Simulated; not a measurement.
Convergence test: the plane-wave cutoff (density cutoff scaled with it) is varied and all else is held.
- system: NbAs2 (C2, 6 atoms in the cell)
- method: unnamed code, DFT PBEsol, scalar-relativistic, plane waves, PAW; 12×12×6 k-mesh, Gaussian smearing of 0.1 eV
ΔE is the free energy less its value at the largest setting, 850 eV.
Dashed lines or grey bands mark the tolerance: 1 meV/atom and 0.1 GPa.
On logarithmic panels, open markers lie below the reference value and filled ones above.
The pressure holds the program's Pulay correction for the finite basis; without it, low cutoffs would be much further off.
The atoms sit off their equilibrium sites.
Values: 150 eV, 200 eV, 250 eV, 300 eV, 350 eV, 380 eV, 420 eV, 460 eV, 520 eV, 600 eV, 700 eV and 850 eV.

Q: How do the results converge (to 1 meV/atom and 0.1 GPa)?

A: The free energy is within 1 meV/atom of the largest setting's value from 420 eV on. It is off by 19000 meV/atom at 150 eV, 54 meV/atom at 300 eV and 1.6 meV/atom at 380 eV (always above it). The pressure is within 0.1 GPa of the largest setting's value from 350 eV on. It is off by 5 GPa at 150 eV, 0.62 GPa at 250 eV and 0.24 GPa at 300 eV. The smaller bases give higher energies, which fall towards the limit as the basis grows.

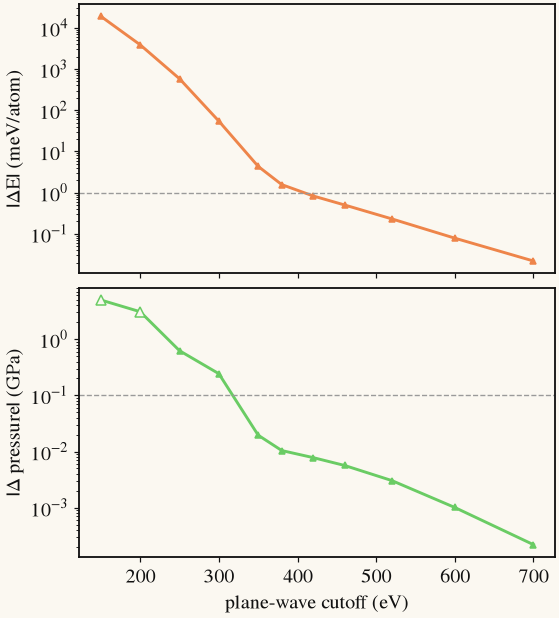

Timing: 12 timed runs behind this (PBEsol single point; inputs of 6 atoms) took 48 s to 5.7 min of wall time each (median 1.7 min), on one thread of Intel Xeon 6975P-C (Granite Rapids) or Intel Xeon Platinum 8259CL (Skylake/Cascade Lake). The hosts were shared, so the times are rough. The program was a development build.
